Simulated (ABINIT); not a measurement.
## Geometry relaxation of C (part 1 of 2)

- system: C (Fd-3m, 2 atoms in the cell)
- method: Kohn-Sham DFT of a periodic cell, LDA, PseudoDojo NC SR LDA v0.4.1 standard, no spin polarisation (ABINIT 10.8.3)

The structure derives from an entry of the Crystallography Open Database.

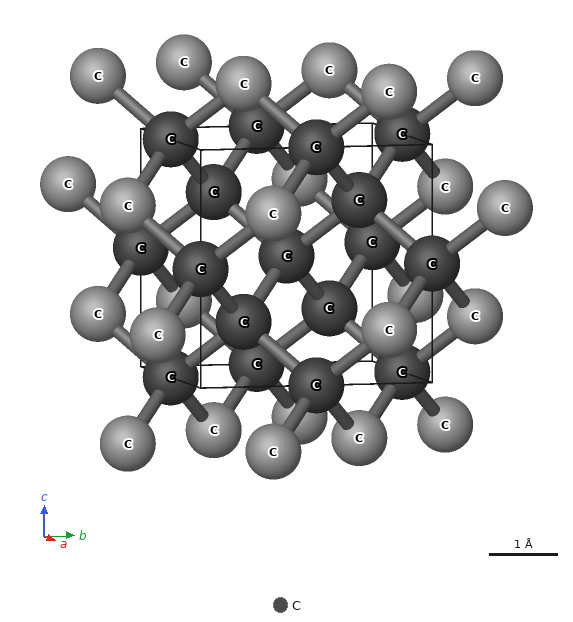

The structure as given in the input (ball-and-stick view of the cell 4 times as large as that of the calculation, set on its symmetry axes, seen at an oblique angle; neighbours outside the cell are drawn fainter). Near neighbours in the crystal (not all of them lie inside the picture): C has 4 C at 1.54 Å.

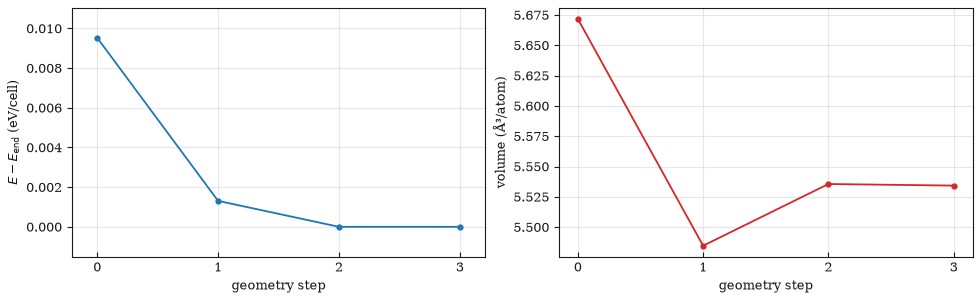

Progress of the relaxation, step by step (steps are counted from 0).

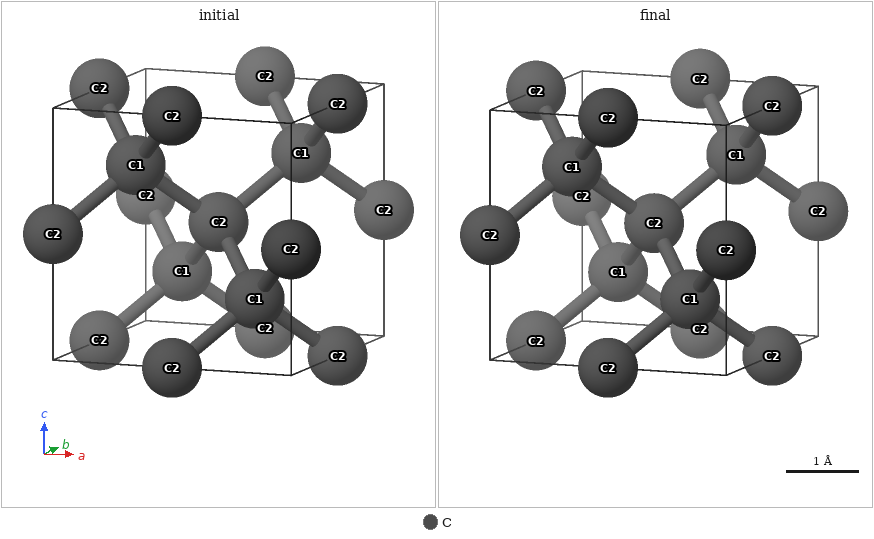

Before (left) and after (right) the relaxation, at one scale (ball-and-stick view of the cell 4 times as large as that of the calculation, set on its symmetry axes, seen slightly off an axis). No atom moves by more than 0.005 Å relative to the cell. The drawn cell changes as follows: a = b = c 3.567 → 3.538 Å (−0.8 %); the volume changes by −2.4 %. Among the contacts that change: C1–C2 1.544 → 1.532 Å. The space group stays Fd-3m (No. 227). Over 3 geometry steps the energy falls by 9.5 meV per cell of the calculation. All forces vanish by symmetry, so only the cell relaxes. (Atoms are counted from 1 in the order of the input.)

The input that produced these results follows, with the program's output.

The input
```
# Pseudopotentials
pp_dirpath "./"
pseudos "C.upf"

# Structure
acell 4.7660140852 4.7660140852 4.7660140852
rprim
     0.0000000000     0.7071067812     0.7071067812
     0.7071067812     0.0000000000     0.7071067812
     0.7071067812     0.7071067812     0.0000000000
ntypat 1
znucl 6
natom 2
typat 1 1
chkprim 0
chksymtnons 0
tolsym 1.0e-6
xred
            3/4            3/4            3/4
            1/2            1/2            1/2

# Plane-wave basis
ecut 41.0
ecutsm 0.5

# k points
kptopt 1
ngkpt 10 10 10
nshiftk 1
shiftk 0.0 0.0 0.0

# Exchange and correlation
ixc 7

# Bands and occupations
nband 8
occopt 3
tsmear 0.05 eV

# SCF cycle
nstep 80
tolvrs 1.0e-12

# Output
iomode 3
prteig 0
prtebands 0
prtwf 0
prtden 0

# Relaxation
ionmov 2
optcell 2
ntime 50
tolmxf 2.0e-5
dilatmx 1.08
```

Launch command:
```bash
abinit run.abi > log 2>&1
```

What the program printed
```
.Version 10.8.3 of ABINIT
 Symmetries : space group Fd -3 m (#227); Bravais cF (face-center cubic)
================================================================================
 Values of the parameters that define the memory need of the present run
     intxc =       0    ionmov =       2      iscf =       7    lmnmax =       4
     lnmax =       4     mgfft =      30  mpssoang =       2    mqgrid =    3001
     natom =       2  nloc_mem =       1    nspden =       1   nspinor =       1
    nsppol =       1      nsym =      48    n1xccc =    2501    ntypat =       1
    occopt =       3   xclevel =       1
       mpw =        1236          nfft =       27000          nkpt =          47
================================================================================
================================================================================

--------------------------------------------------------------------------------
------------- Echo of variables that govern the present computation ------------
--------------------------------------------------------------------------------
 -outvars: echo values of preprocessed input variables --------
            acell      4.7660140852E+00  4.7660140852E+00  4.7660140852E+00 Bohr
              amu      1.20110000E+01
          chkprim           0
      chksymtnons           0
          dilatmx      1.08000000E+00
             ecut      4.10000000E+01 Hartree
           ecutsm      5.00000000E-01 Hartree
           ionmov           2
              ixc           7
         kptrlatt       10    0    0      0   10    0      0    0   10
          kptrlen      4.76601409E+01
            natom           2
            nband           8
            ngfft          30      30      30
             nkpt          47
            nstep          80
             nsym          48
            ntime          50
           ntypat           1
           occopt           3
          optcell           2
           prtden           0
        prtebands           0
           prteig           0
            prtwf           0
            rprim      0.0000000000E+00  7.0710678120E-01  7.0710678120E-01
                       7.0710678120E-01  0.0000000000E+00  7.0710678120E-01
                       7.0710678120E-01  7.0710678120E-01  0.0000000000E+00
          spgroup         227
           tolmxf      2.00000000E-05
           tolsym      1.00000000E-06
           tolvrs      1.00000000E-12
           tsmear      1.83746611E-03 Hartree
            typat      1  1
           xangst      2.6750549982E+00  2.6750549982E+00  2.6750549982E+00
                       1.7833699988E+00  1.7833699988E+00  1.7833699988E+00
            xcart      5.0551213184E+00  5.0551213184E+00  5.0551213184E+00
                       3.3700808789E+00  3.3700808789E+00  3.3700808789E+00
             xred      7.5000000000E-01  7.5000000000E-01  7.5000000000E-01
                       5.0000000000E-01  5.0000000000E-01  5.0000000000E-01
            znucl        6.00000

================================================================================

 chkinp: Checking input parameters for consistency.

================================================================================
== DATASET  1 ==================================================================

--- !DatasetInfo
iteration_state: {dtset: 1, }
dimensions: {natom: 2, nkpt: 47, mband: 8, nsppol: 1, nspinor: 1, nspden: 1, mpw: 1236, }
cutoff_energies: {ecut:  41.0, pawecutdg:  -1.0, }
electrons: {nelect:   8.00000000E+00, charge:   0.00000000E+00, occopt:   3.00000000E+00, tsmear:   1.83746611E-03, }
meta: {optdriver: 0, ionmov: 2, optcell: 2, iscf: 7, paral_kgb: 0, }
...

 Exchange-correlation functional for the present dataset will be:
  LDA: Perdew-Wang 92 LSD fit to Ceperley-Alder data - ixc=7
  J.P.Perdew and Y.Wang, PRB 45, 13244 (1992)

 Real(R)+Recip(G) space primitive vectors, cartesian coordinates (Bohr,Bohr^-1):
 R(1)=  0.0000000  3.3700809  3.3700809  G(1)= -0.1483644  0.1483644  0.1483644
 R(2)=  3.3700809  0.0000000  3.3700809  G(2)=  0.1483644 -0.1483644  0.1483644
 R(3)=  3.3700809  3.3700809  0.0000000  G(3)=  0.1483644  0.1483644 -0.1483644
 Unit cell volume ucvol=  7.6551017E+01 bohr^3
 Angles (23,13,12)=  6.00000000E+01  6.00000000E+01  6.00000000E+01 degrees

 getcut: wavevector=  0.0000  0.0000  0.0000  ngfft=  30  30  30
         ecut(hartree)=     47.822   => boxcut(ratio)=   2.02426

--- Pseudopotential description ------------------------------------------------
- pspini: atom type   1  psp file is ./C.upf
   6.00000   4.00000  180309                  znucl, zion, pspdat
12 -1012 1 -1 1234                            pspcod,pspxc,lmax,lloc,mmax
     nproj     2     2

   6.96164805E+01                                ecore*ucvol(ha*bohr**3)
--------------------------------------------------------------------------------

================================================================================

=== [ionmov= 2] Broyden-Fletcher-Goldfarb-Shanno method (forces)
================================================================================

--- Iteration: ( 1/50) Internal Cycle: (1/1)
--------------------------------------------------------------------------------

---SELF-CONSISTENT-FIELD CONVERGENCE--------------------------------------------

--- !BeginCycle
iteration_state: {dtset: 1, itime: 1, icycle: 1, }
solver: {iscf: 7, nstep: 80, nline: 4, wfoptalg: 0, }
tolerances: {tolvrs: 1.00E-12, }
...

     iter   Etot(hartree)      deltaE(h)  residm     vres2
 ETOT  1  -12.045287603958    -1.205E+01 2.535E-01 7.344E+01
 ETOT  2  -12.064028110036    -1.874E-02 1.228E-03 2.363E-01
 ETOT  3  -12.064054086441    -2.598E-05 6.060E-05 6.731E-03
 ETOT  4  -12.064054522077    -4.356E-07 4.341E-06 8.002E-06
 ETOT  5  -12.064054522468    -3.908E-10 5.803E-07 3.508E-09
 ETOT  6  -12.064054522468    -6.928E-14 4.096E-08 7.866E-12
 ETOT  7  -12.064054522468     3.553E-14 6.355E-09 1.997E-14

 At SCF step    7       vres2   =  2.00E-14 < tolvrs=  1.00E-12 =>converged.

 Cartesian components of stress tensor (hartree/bohr^3)
  sigma(1 1)=  3.70859421E-04  sigma(3 2)=  0.00000000E+00
  sigma(2 2)=  3.70859421E-04  sigma(3 1)=  0.00000000E+00
  sigma(3 3)=  3.70859421E-04  sigma(2 1)=  0.00000000E+00

--- !ResultsGS
iteration_state: {dtset: 1, itime: 1, icycle: 1, }
comment   : Summary of ground state results
lattice_vectors:
- [  0.0000000,   3.3700809,   3.3700809, ]
- [  3.3700809,   0.0000000,   3.3700809, ]
- [  3.3700809,   3.3700809,   0.0000000, ]
lattice_lengths: [   4.76601,    4.76601,    4.76601, ]
lattice_angles: [ 60.000,  60.000,  60.000, ] # degrees, (23, 13, 12)
lattice_volume:   7.6551017E+01
convergence: {deltae:  3.553E-14, res2:  1.997E-14, residm:  6.355E-09, diffor: null, }
etotal    :  -1.20640545E+01
entropy   :   0.00000000E+00
fermie    :   4.69851705E-01
cartesian_stress_tensor: # hartree/bohr^3
- [  3.70859421E-04,   0.00000000E+00,   0.00000000E+00, ]
- [  0.00000000E+00,   3.70859421E-04,   0.00000000E+00, ]
- [  0.00000000E+00,   0.00000000E+00,   3.70859421E-04, ]
pressure_GPa:  -1.0911E+01
xred      :
- [  7.5000E-01,   7.5000E-01,   7.5000E-01,  C]
- [  5.0000E-01,   5.0000E-01,   5.0000E-01,  C]
cartesian_forces: # hartree/bohr
- [ -0.00000000E+00,  -0.00000000E+00,  -0.00000000E+00, ]
- [ -0.00000000E+00,  -0.00000000E+00,  -0.00000000E+00, ]
force_length_stats: {min:   0.00000000E+00, max:   0.00000000E+00, mean:   0.00000000E+00, }
...

 Integrated electronic density in atomic spheres:
 ------------------------------------------------
 Atom  Sphere_radius  Integrated_density
    1        2.00000          4.65404065
    2        2.00000          4.69188770

---OUTPUT-----------------------------------------------------------------------

 Cartesian coordinates (xcart) [bohr]
  5.05512131840945E+00  5.05512131840945E+00  5.05512131840945E+00
  3.37008087893964E+00  3.37008087893964E+00  3.37008087893964E+00
 Reduced coordinates (xred)
  7.50000000000000E-01  7.50000000000000E-01  7.50000000000000E-01
  5.00000000000000E-01  5.00000000000000E-01  5.00000000000000E-01
 Cartesian forces (fcart) [Ha/bohr]; max,rms= 0.00000E+00 0.00000E+00 (free atoms)
 -0.00000000000000E+00 -0.00000000000000E+00 -0.00000000000000E+00
 -0.00000000000000E+00 -0.00000000000000E+00 -0.00000000000000E+00
 Gradient of E wrt nuclear positions in reduced coordinates (gred)
  0.00000000000000E+00  0.00000000000000E+00  0.00000000000000E+00
  0.00000000000000E+00  0.00000000000000E+00  0.00000000000000E+00
 Scale of Primitive Cell (acell) [bohr]
  4.76601408520000E+00  4.76601408520000E+00  4.76601408520000E+00
 Real space primitive translations (rprimd) [bohr]
  0.00000000000000E+00  3.37008087893964E+00  3.37008087893964E+00
  3.37008087893964E+00  0.00000000000000E+00  3.37008087893964E+00
  3.37008087893964E+00  3.37008087893964E+00  0.00000000000000E+00
 Unitary Cell Volume (ucvol) [Bohr^3]=  7.65510173364455E+01
 Angles (23,13,12)= [degrees]
  6.00000000000000E+01  6.00000000000000E+01  6.00000000000000E+01
 Lengths [Bohr]
  4.76601408529067E+00  4.76601408529067E+00  4.76601408529067E+00
 Stress tensor in cartesian coordinates (strten) [Ha/bohr^3]
  3.70859421454822E-04  0.00000000000000E+00  0.00000000000000E+00
  0.00000000000000E+00  3.70859421454824E-04  0.00000000000000E+00
  0.00000000000000E+00  0.00000000000000E+00  3.70859421454825E-04
 Total energy (etotal) [Ha]= -1.20640545224682E+01

--- Iteration: ( 2/50) Internal Cycle: (1/1)
--------------------------------------------------------------------------------

---SELF-CONSISTENT-FIELD CONVERGENCE--------------------------------------------

--- !BeginCycle
iteration_state: {dtset: 1, itime: 2, icycle: 1, }
solver: {iscf: 7, nstep: 80, nline: 4, wfoptalg: 0, }
tolerances: {tolvrs: 1.00E-12, }
...

     iter   Etot(hartree)      deltaE(h)  residm     vres2
 ETOT  1  -12.064108105785    -1.206E+01 2.005E-01 2.276E+00
 ETOT  2  -12.064355943269    -2.478E-04 1.188E-06 9.329E-03
 ETOT  3  -12.064356659524    -7.163E-07 2.428E-07 3.213E-04
 ETOT  4  -12.064356680058    -2.053E-08 2.030E-08 1.968E-07
 ETOT  5  -12.064356680068    -9.578E-12 5.783E-10 1.408E-10
 ETOT  6  -12.064356680068     1.776E-15 7.002E-11 1.384E-13

 At SCF step    6       vres2   =  1.38E-13 < tolvrs=  1.00E-12 =>converged.

 Cartesian components of stress tensor (hartree/bohr^3)
  sigma(1 1)= -1.44983656E-04  sigma(3 2)=  0.00000000E+00
  sigma(2 2)= -1.44983656E-04  sigma(3 1)=  0.00000000E+00
  sigma(3 3)= -1.44983656E-04  sigma(2 1)=  0.00000000E+00
```
